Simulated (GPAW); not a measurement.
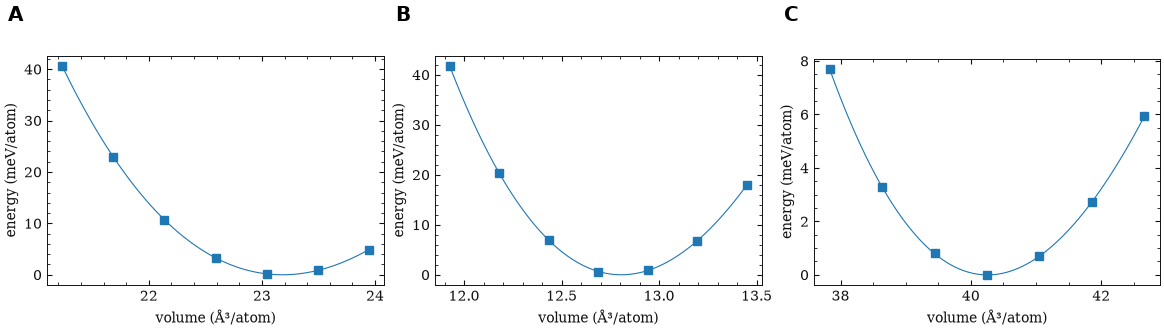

Each panel shows the energy against volume for one of these solids: GaAs, F-43m (No. 216); KTaO₃, Pm-3m (No. 221); RbBr, Fm-3m (No. 225).

Method: PAW DFT in plane waves, on a grid or in atomic orbitals, no spin polarisation; energies at scaled volumes of the given cell, shape and fractions fixed, counted from the fit's minimum, third-order Birch-Murnaghan fit (GPAW 26.7.0). Level: BLYP with D3(BJ).

Question: Match the panels to the solids.

Answer: A is GaAs (energy from 0.18 meV/atom to 40.58 meV/atom, V0 23.18 Å³/atom, B0 66.5 GPa); B is KTaO₃ (energy from 0.65 meV/atom to 41.71 meV/atom, V0 12.81 Å³/atom, B0 194 GPa); C is RbBr (energy from 0.01 meV/atom to 7.69 meV/atom, V0 40.26 Å³/atom, B0 14.9 GPa).

Run times: 3 timed runs behind this (BLYP+D3(BJ) equation of state; inputs of 2 to 5 atoms) took 50 s to 2.3 min of wall time each, on one thread of various Arm Neoverse and Intel Xeon processors. The hosts were shared with other jobs.
